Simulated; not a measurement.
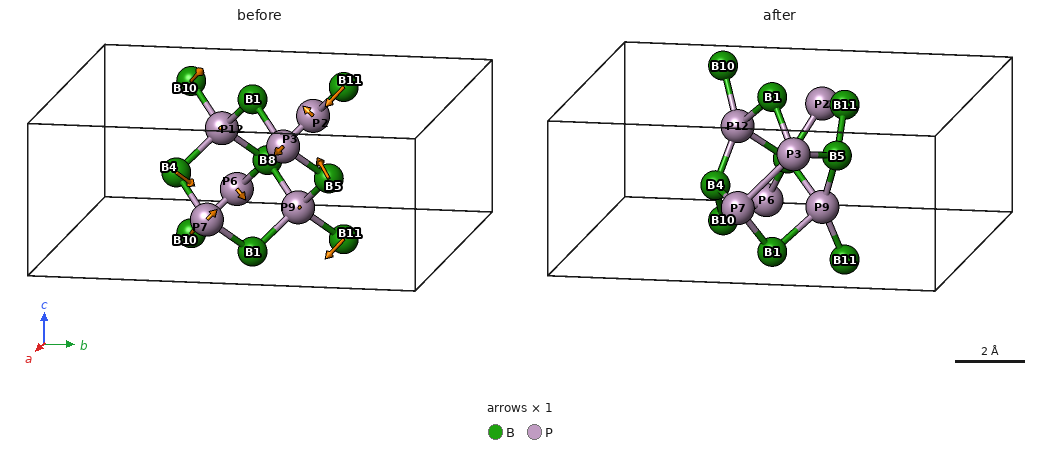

The structure of a wire of composition BP before (left) and after (right) a relaxation, at one scale. The orange arrows give the displacements (the part carried along by the change of the cell is left out), at their true length.

A ball-and-stick model of the cell of the calculation, with the vacuum cut short, seen slightly off an axis.

Case: wire along [0 0 1], 12 atoms a period.

All numbers below come from DFT PBE, scalar-relativistic, plane waves, PAW.

The input:
```yaml
crystal:
  lattice:
    - [13.5, 0.0, 0.0]
    - [0.0, 13.8, 0.0]
    - [0.0, 0.0, 4.5483038457]
  atoms:
    - { symbol: B, position: [0.584227849, 0.5, 0.0], spin: 0.3 }
    - { symbol: P, position: [0.331544302, 0.5823968088, 0.75], spin: 0.3 }
    - { symbol: P, position: [0.668455698, 0.5823968088, 0.75], spin: 0.3 }
    - { symbol: B, position: [0.584227849, 0.3352063824, 0.5], spin: 0.3 }
    - { symbol: B, position: [0.584227849, 0.6647936176, 0.5], spin: 0.3 }
    - { symbol: P, position: [0.331544302, 0.4176031912, 0.25], spin: 0.3 }
    - { symbol: P, position: [0.668455698, 0.4176031912, 0.25], spin: 0.3 }
    - { symbol: B, position: [0.415772151, 0.5, 0.5], spin: 0.3 }
    - { symbol: P, position: [0.5, 0.5823968088, 0.25], spin: 0.3 }
    - { symbol: B, position: [0.415772151, 0.3352063824, 0.0], spin: 0.3 }
    - { symbol: B, position: [0.415772151, 0.6647936176, 0.0], spin: 0.3 }
    - { symbol: P, position: [0.5, 0.4176031912, 0.75], spin: 0.3 }
basis:
  ecutwfc: 420
kpoints:
  mp_grid: { grid: [1, 1, 7] }
hamiltonian:
  xc: pbe
scf:
  occupations: { method: gaussian, width: 0.05 }
output:
  forces: true
  stress: true
  eigenvalues: true
  populations: true
  write_density: true
  write_potential: true
  elf: true
  volumetric_format: npy
magnetization:
  spin_polarized: true
relax:
  adjacent_minimum: "off"
  f_tol: 0.02
  max_steps: 45
  cell: { fix: [a, b, alpha, beta, gamma], stress_tol: 0.03 }
```

Launched with:
```bash
dft run input.yaml --threads 4 --pin off --max-ram 11264MiB --backend cpu --events-out ev --progress --plain --runs-dir out
```

Question: Describe what moved and what it gained.

Answer: The largest moves relative to the centre of the atoms, 0.89 Å, are those of B4, B5, B10 and B11. Largest moves by element: B 0.89 Å, P 0.45 Å. Along the periodic axis the drawn cell goes c 4.548 → 4.625 Å (+1.7 %). Among the contacts that change: B4–B10 3.216 → 1.737 Å, P2–P6 3.216 → 2.359 Å, B10–P12 1.969 → 1.852 Å, B1–P12 1.969 → 2.082 Å. Bond angles that change, for instance: B4–P12–B10 109.5° → 145.6°, B1–P12–B10 109.5° → 81.8°, B1–P3–B5 109.5° → 85.5°. After 11 accepted moves (14 points after the start) the energy has fallen by 7.775 eV per cell of the calculation. The largest force component goes from 3.1 to 0.01 eV/Å. The line search rejected the trial steps at points 7, 11 of the run, counted from 0. At 1 point the geometry stayed and the basis and grid were re-selected for the new cell (energy shift of 2.2 meV per cell of the calculation at most each time). The program noted that the starting moments weren't kept. The run took 75 s on 4 threads of AMD EPYC 9R45 96-Core Processor (Zen 5), with other jobs on the host, peak memory 1.3 GiB.
